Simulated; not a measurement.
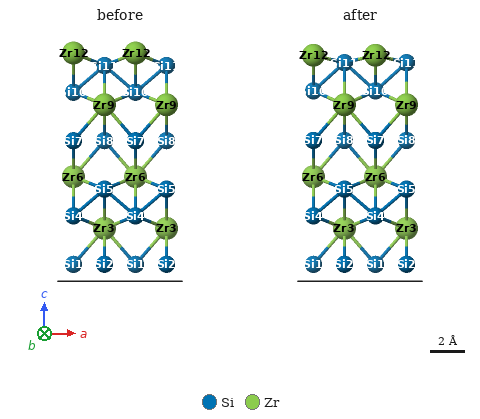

The structure of a slab of composition ZrSi$_{2}$ (cut from the Cmcm phase) before (left) and after (right) a constrained relaxation, at one scale.

A ball-and-stick model of the 2 × 2 repeat of the cell, outlined in the plane, without the vacuum, seen along the b axis.

Case: clean slab, lower half held. The slab is the (0 1 0) face of ZrSi2. 6 atoms are held fixed.

Computed with DFT PBEsol, scalar-relativistic, plane waves, PAW. Settings: plane-wave cutoff 420 eV; k-point mesh 8 × 8 × 1; occupations gaussian; smearing width 0.1 eV; no spin polarisation; dipole correction; atoms relaxed in a fixed cell; force threshold 0.03 eV/Å; at most 70 steps.

### Summarise the run.

The largest move is that of Si11, 0.17 Å along the normal (+c). Largest moves by element: Si 0.17 Å, Zr 0.13 Å. The cell doesn't change. Some distances before and after: Si10–Zr12 2.952 → 2.787 Å, Zr9–Si11 2.952 → 3.090 Å, Zr9–Zr12 3.557 → 3.446 Å, Si11–Zr12 2.695 → 2.628 Å. Bond angles that change, for instance: Si11–Zr12–Si11 148.2° → 160.9°, Si10–Zr12–Si11 102.1° → 109.6°, Si10–Zr12–Si10 77.0° → 82.5°. After 4 geometry steps the energy has fallen by 0.172 eV per cell of the calculation. Largest force component left free by the constraints: 1.3 eV/Å at the start, 0.026 eV/Å at the end. The run took 2.5 min on 1 thread of Intel(R) Xeon(R) 6975P-C (Granite Rapids), on a shared host, peak memory 0.77 GiB.
